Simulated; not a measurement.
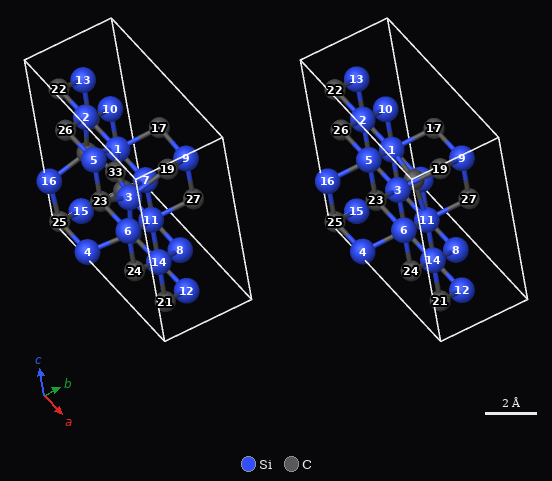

Two geometries of a defect cell of composition Si16C17, drawn at one scale. One is the start of a relaxation, the other its converged end. Style: ball-and-stick. Shown: the cell of the calculation (origin shifted), slightly off an axis.

These are results of DFT PBE, scalar-relativistic, plane waves, PAW, not measurements. (plane-wave cutoff 420 eV; k-point mesh 2 × 2 × 2; occupations gaussian; smearing width 0.02 eV; mesh shifted by (0.5, 0.5, 0.5); no spin polarisation; atoms relaxed in a fixed cell; force threshold 0.02 eV/Å; at most 60 steps)

Q: Which geometry has the lower energy?

A: The left one is the relaxed one. Case: C interstitial, charge +0, atoms relaxed. The atom that moves furthest is a C atom (1.08 Å roughly along [−2 −3 0]). By element the largest moves are C 1.08 Å, Si 0.48 Å. The cell doesn't change. Some distances before and after: C–Si 1.896 → 2.846 Å, C–Si 1.955 → 2.834 Å, C–Si 2.092 → 2.834 Å, C–C 1.986 → 1.369 Å. New near contacts form: C–C (1.99 → 1.37 Å). Near contacts open: C–Si (1.90 → 2.85 Å), C–Si (1.95 → 2.83 Å), C–Si (2.09 → 2.83 Å). Bond angles that change, for instance: C–Si–C 174.3° → 116.3°, Si–C–Si 120.0° → 156.9°, C–Si–C 173.5° → 136.6°. The energy falls by 3.687 eV per cell of the calculation in 11 accepted moves (13 points after the start). The largest force component goes from 2.8 to 0.0081 eV/Å. The line search rejected the trial steps at points 8, 11 of the run, counted from 0. Cost: 79 s on 4 threads of Intel(R) Xeon(R) Platinum 8488C (Sapphire Rapids), on a shared host, peak memory 0.99 GiB.

Limits of the set-up: the periodic images lie only 7.6 Å apart, so the values are limited by the cell's size.
